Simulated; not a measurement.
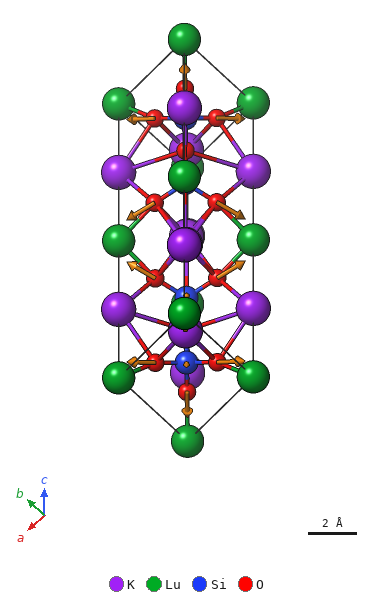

A relaxation of solid K₃LuSi₂O₇ (set up in P6_3/mmc). The starting structure is drawn; orange arrows show the displacements, 50 times their true length.

The picture is a ball-and-stick view of the cell of the calculation, seen from a free direction.

Level of theory: DFT, PBE, plane-wave PAW, default files, scalar-relativistic. Settings: plane-wave cutoff 420 eV; k-point mesh 4 × 4 × 2; occupations fermi dirac; smearing width 0.02 eV; no spin polarisation; atoms relaxed in a fixed cell; force threshold 0.02 eV/Å; at most 60 steps.

**What happened in the run?**

The energy falls by 9.5 meV per atom in 4 accepted moves (5 points after the start). The largest force component goes from 1.4 to 0.0039 eV/Å. The line search rejected the trial step at point 3 of the run, counted from 0. The largest moves, 0.030 Å, are those of O atoms. By element the largest moves are O 0.030 Å, K 0.006 Å, Si 0.006 Å. Lu stays in place. The cell doesn't change. Near-neighbour distances that change, for instance: O–Si 1.597 → 1.625 Å, Lu–O 2.224 → 2.196 Å, K–O 3.024 → 3.037 Å, K–O 2.781 → 2.769 Å. The space group stays P6_3/mmc (No. 194).

The run behind this (26 atoms in its input) took 2.5 min (wall time) on one thread of Arm Neoverse V1. The command was `dft run input.yaml --threads 1 --pin off --max-ram 3072MiB --backend cpu --events-out ev --progress --plain --runs-dir out`. The host was shared with other jobs. The program was a development build.
